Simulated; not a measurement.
Read the following structure.

```cif
data_structure
_symmetry_space_group_name_H-M 'I 4/m m m'
_symmetry_Int_Tables_number 139
_cell_length_a 3.9041
_cell_length_b 3.9041
_cell_length_c 9.4411
_cell_angle_alpha 90.000
_cell_angle_beta 90.000
_cell_angle_gamma 90.000
_cell_volume 143.90
loop_
_atom_site_label
_atom_site_type_symbol
_atom_site_symmetry_multiplicity
_atom_site_Wyckoff_symbol
_atom_site_fract_x
_atom_site_fract_y
_atom_site_fract_z
_atom_site_occupancy
P1 P 4 e 0.00000 0.00000 0.37500 1
Ni1 Ni 4 d 0.00000 0.50000 0.25000 1
Y1 Y 2 a 0.00000 0.00000 0.00000 1
```

> What would you see if this were drawn?

The stoichiometry is YNi₂P₂. The space group is I4/mmm (No. 139); the lattice is body-centred tetragonal. Prototype: ThCr₂Si₂ type. Cell content 2 Y, 4 Ni, 4 P; Z = 2. P is coordinated by five Y, four Ni and one P (3.00 to 3.54 Å to Y, 2.28 Å to Ni, 2.36 Å to P). The coordination shell of Y holds ten P and eight Ni (3.00 to 3.54 Å to P, 3.06 Å to Ni). The bonds build a three-dimensional framework.

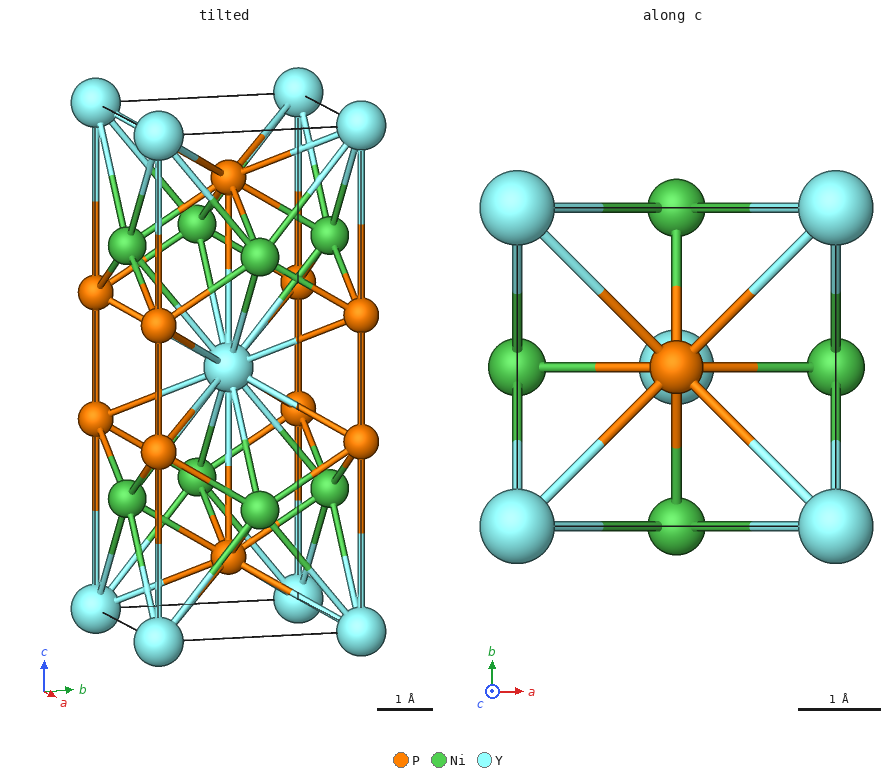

Figure: ball-and-stick view slightly off an axis and along the c axis. The conventional unit cell is outlined; an atom on or near a face, edge or corner is repeated at each equivalent position. Colours: yttrium teal, nickel green, phosphorus orange.

The structure is a structure as deposited in the Crystallography Open Database, scaled to 103.6 % of the listed volume; no relaxation was done. It was run through an electronic-structure code as a DFT input.

Cost: the run behind this (5 atoms in its input) took 44 s of wall time on one thread (processor not recorded). The program was a development build.
